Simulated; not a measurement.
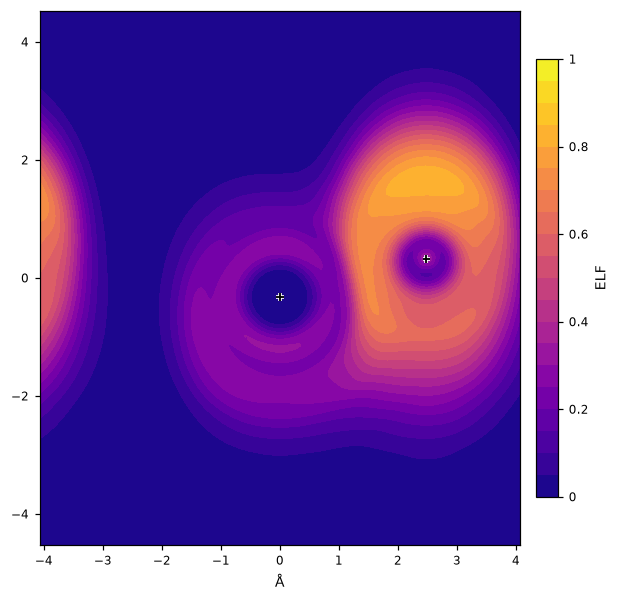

The electron localisation function on a plane through atoms (crosses mark nuclei in the plane).

All numbers below come from DFT PBEsol, scalar-relativistic, plane waves, PAW.

Candidates:
A. InAs (slab), a = 4.30 Å, b = 4.30 Å, c = 24.88 Å, α = 90.00°, β = 90.00°, γ = 120.00°. 
B. Al₃Ni₂, a = 4.00 Å, b = 4.00 Å, c = 4.86 Å, α = 90.00°, β = 90.00°, γ = 120.00°. Space group P-3m1; a cell that goes back to a database of computed crystals (as listed there, or changed since), not necessarily the ambient phase; computed without spin polarisation.

**Which candidate gave the map?**

Candidate A: InAs on the (110) plane of the calculation cell, a cut from vacuum to vacuum, which holds In and As. In–As (2.56 Å): the ELF is about 0.55 at the midpoint.

Of two timed runs behind this (PBEsol cell relaxation), the shorter took 3.9 s of wall time and the longer 57 s, on 1 to 4 threads of Arm Neoverse V2 or Intel Xeon 6975P-C (Granite Rapids). Shared hosts; development build.
